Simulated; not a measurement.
System: a slab cut from SrTiO₃ (slab content Sr₆Ti₆O₁₈), space group I4/mcm (No. 140).

Starting cell:
```yaml
crystal:
  lattice:
    - [-2.74354, 2.74354, 3.90431]
    - [2.74354, -2.74354, 3.90431]
    - [2.74354, 2.74354, -3.90431]
  atoms:
    - { symbol: Sr, position: [0.75000, 0.25000, 0.50000] }
    - { symbol: Sr, position: [0.25000, 0.75000, 0.50000] }
    - { symbol: Ti, position: [0.00000, 0.00000, 0.00000] }
    - { symbol: Ti, position: [0.50000, 0.50000, 0.00000] }
    - { symbol: O, position: [0.25000, 0.25000, 0.00000] }
    - { symbol: O, position: [0.75000, 0.75000, 0.00000] }
    - { symbol: O, position: [0.72535, 0.22535, 0.95071] }
    - { symbol: O, position: [0.22535, 0.27465, 0.50000] }
    - { symbol: O, position: [0.27465, 0.77465, 0.04929] }
    - { symbol: O, position: [0.77465, 0.72535, 0.50000] }
```

Computed with an electronic-structure code: spacing and rumpling of the atomic planes of a slab cut from the relaxed bulk cell along the Miller plane (conventional indices), bottom to top, after all atoms relax, plane waves with PAW datasets, Γ-centred k mesh. Level: PBEsol, no spin polarisation.

- space group in which the indices count: 140
- Miller index h: 0
- Miller index k: 0
- Miller index l: 1
- top plane: TiO2
- bottom plane: SrO
- planes: 6
- surface cell: (1, 1)
- slab thickness as cut: 9.76 Å
- vacuum: 15 Å
- surface area: 30.11 Å²
- surface a: 5.487 Å
- surface b: 5.487 Å
- surface angle: 90 °
- slab atoms: 30
- wave cutoff: 420 eV
- k mesh: 5×5×1
- occupations: Gaussian
- smearing width: 0.05 eV
- boundary: dipole corrected

Describe the result: the spacing change of each pair of planes. The cases: 1–2; 2–3; 3–4; 4–5; 5–6.

The least value, −0.131 Å, is that of 5–6, and the largest, 0.090 Å, that of 4–5. In rising order: 5–6 (−0.131), 1–2 (−0.122), 3–4 (−0.049), 2–3 (0.065), 4–5 (0.090), in Å. The spacing to next, in Å, is 1.830 for 1–2, 2.017 for 2–3, 1.903 for 3–4, 2.042 for 4–5 and 1.821 for 5–6. The content of the two planes is Sr2O2 and Ti2O4 for 1–2, Ti2O4 and Sr2O2 for 2–3, Sr2O2 and Ti2O4 for 3–4, Ti2O4 and Sr2O2 for 4–5 and Sr2O2 and Ti2O4 for 5–6.

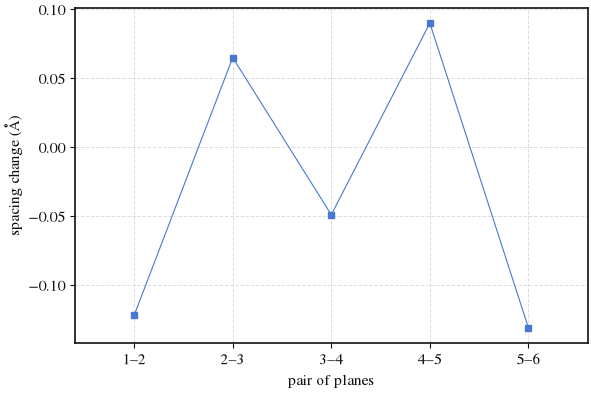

Keep in mind: odd k mesh can miss points on the zone edge; xc potential rough in thin density.

Wall times, where recorded: PBEsol single point (30 atoms), 68 s on 4 threads of Intel Xeon at 2.5 GHz (Skylake/Cascade Lake); PBEsol cell relaxation (10 atoms), 86 s on 4 threads of Intel Xeon Platinum 8259CL (Skylake/Cascade Lake); PBEsol relaxation (30 atoms), 5 min on 4 threads of Intel Xeon at 2.5 GHz (Skylake/Cascade Lake). Launch command: `dft run input.yaml --threads 4 --pin off --max-ram 10240MiB --backend cpu --events-out ev --progress --plain --runs-dir out`. Each time covers all that its run computed. The hosts were shared, and the program was a development build.
